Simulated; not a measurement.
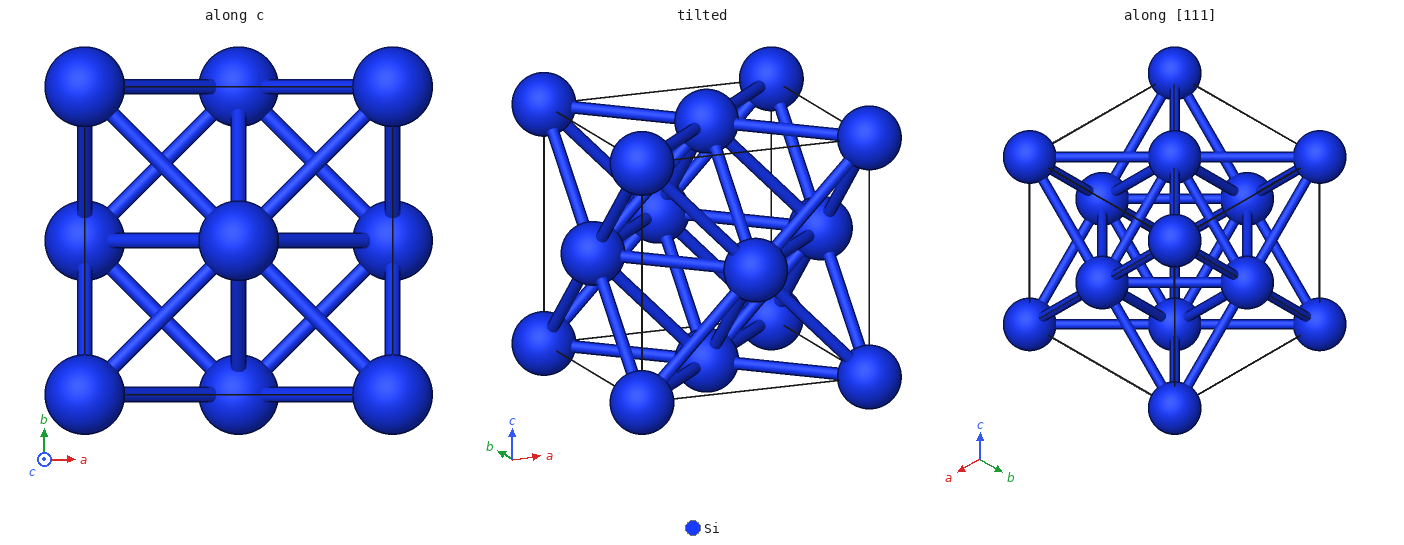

The crystal in a ball-and-stick representation, seen along the c axis, slightly off an axis and along [111]. The frame is the conventional unit cell; atoms at its boundary are shown with their periodic copies.

What is the cell content?

Answer. 4 (silicon), counting shared atoms by their share.

Which of the 230 space groups is it?

Answer. Fm-3m (No. 225), with Si on 4a.

Which known structure type is this?

Answer. Face-centred cubic (Cu type).

The structure was taken from a structure listed in the Materials Project, with elements exchanged, so it need not be a known form of the compound. The geometry was optimised with DFT PBE, scalar-relativistic, plane waves, PAW.

Time and hardware: the PBE cell relaxation behind this took 5.5 s (wall time) on one thread of Intel Xeon Platinum 8488C (Sapphire Rapids), with a peak memory of 0.35 GiB. The host was shared with other jobs. The program was a development build.
